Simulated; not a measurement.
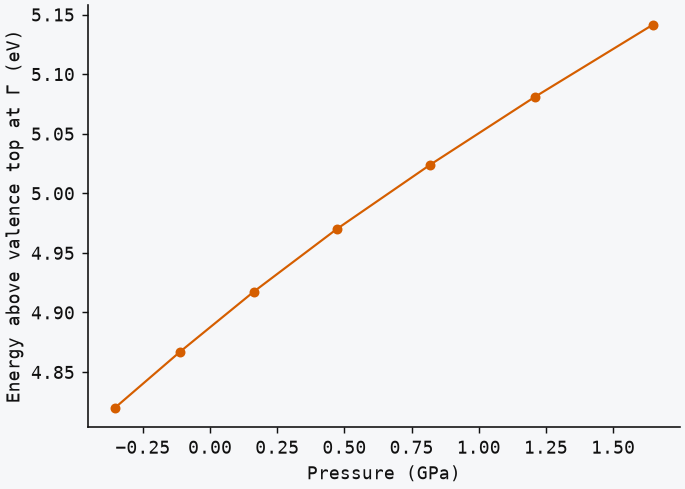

Lowest conduction level at Γ, counted from the valence-band top at Γ.

System: rocksalt RbBr, space group Fm-3m, 2 atoms in the primitive cell. The cell is scaled uniformly. Level of theory: r2SCAN, all-electron LAPW, no spin polarisation, no spin-orbit coupling, 7×7×7 k mesh, Fermi-Dirac smearing of 0.05 eV.

How does this level move from −0.4 GPa to 1.6 GPa?

Answer. Γ rises by 0.32 eV.

What is the pressure coefficient?

Answer. A straight line through the points has a slope of +160 at Γ (meV per GPa).

The values:
| pressure | Γ (eV) | volume (Å³/atom) |
| --- | --- | --- |
| −0.4 GPa | 4.82 | 42.66 |
| −0.1 GPa | 4.87 | 41.86 |
| 0.2 GPa | 4.92 | 41.05 |
| 0.5 GPa | 4.97 | 40.25 |
| 0.8 GPa | 5.02 | 39.44 |
| 1.2 GPa | 5.08 | 38.64 |
| 1.6 GPa | 5.14 | 37.83 |

Spin-orbit coupling is left out, which matters for Br. LDA, GGA and most meta-GGA functionals understate gaps.

Wall-clock times with 2 atoms in the input: r2SCAN single point (6 runs), 6.5 to 7.1 s each; r2SCAN band structure, 9.8 s. They ran on one thread of Arm Neoverse V1. Each time covers all that its run computed. The hosts were shared, and the program was a development build.
